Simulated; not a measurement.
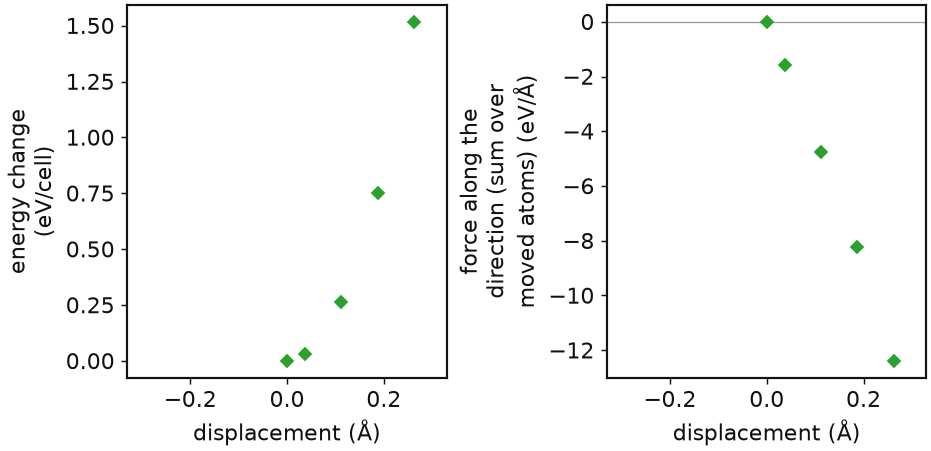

Plotted: energy change and force along the direction (sum over moved atoms) against displacement for Ta₄C₃, space group Pm-3m (No. 221).

The given structure:
```xyz
7
Lattice="4.4026 0.0000 0.0000 0.0000 4.4026 0.0000 0.0000 0.0000 4.4026" Properties=species:S:1:pos:R:3 pbc="T T T"
Ta    0.0000    2.2013    2.2013
Ta    2.2013    0.0000    2.2013
Ta    2.2013    2.2013    0.0000
Ta    0.0000    0.0000    0.0000
C     2.2013    0.0000    0.0000
C     0.0000    2.2013    0.0000
C     0.0000    0.0000    2.2013
```

Calculation: all atoms of one element of a crystal moved along a line, all else fixed, by plane-wave density functional theory with PAW datasets, free energies less that of the undisturbed cell; scalar-relativistic. Level: PBEsol, no spin polarisation.

```json
{"setting": "wave cutoff", "value": "420 eV"}
{"setting": "k mesh", "value": "10×10×10"}
{"setting": "occupations", "value": "Gaussian"}
{"setting": "smearing width", "value": "0.15 eV"}
{"setting": "k shift", "value": "(0, 0, 0) (mesh steps)"}
{"setting": "start", "value": "relaxed"}
{"setting": "moved element", "value": "C"}
{"setting": "direction", "value": "(0, 0, -1) (Cartesian unit vector)"}
```

The points at displacement −0.225, −0.075, 0.15 and 0.3 follow from computed ones by symmetry.

The points at displacement −0.3000 Å, −0.2250 Å, −0.1500 Å, −0.0750 Å, 0.0750 Å, 0.1500 Å, 0.2250 Å and 0.3000 Å are left out of the plot. What values does the calculation give there?

```
displacement (Å)  energy change (eV/cell)  force along the direction (sum over moved atoms) (eV/Å)
         -0.3000                     2.03                                                     14.9
         -0.2250                     1.09                                                     10.2
         -0.1500                     0.48                                                      6.5
         -0.0750                     0.12                                                      3.1
          0.0750                     0.12                                                     -3.1
          0.1500                     0.48                                                     -6.5
          0.2250                     1.09                                                    -10.2
          0.3000                     2.03                                                    -14.9
```

Timing: 9 of the runs behind this (PBEsol single point; inputs of 7 atoms) took 7 to 32 s of wall time each (median 22 s), on 2 threads of Intel Xeon Platinum 8259CL (Skylake/Cascade Lake). Launch command: `dft run input.yaml --threads 2 --pin off --max-ram 5120MiB --backend cpu --events-out ev --progress --plain --runs-dir out`. The hosts were shared, and the program was a development build.
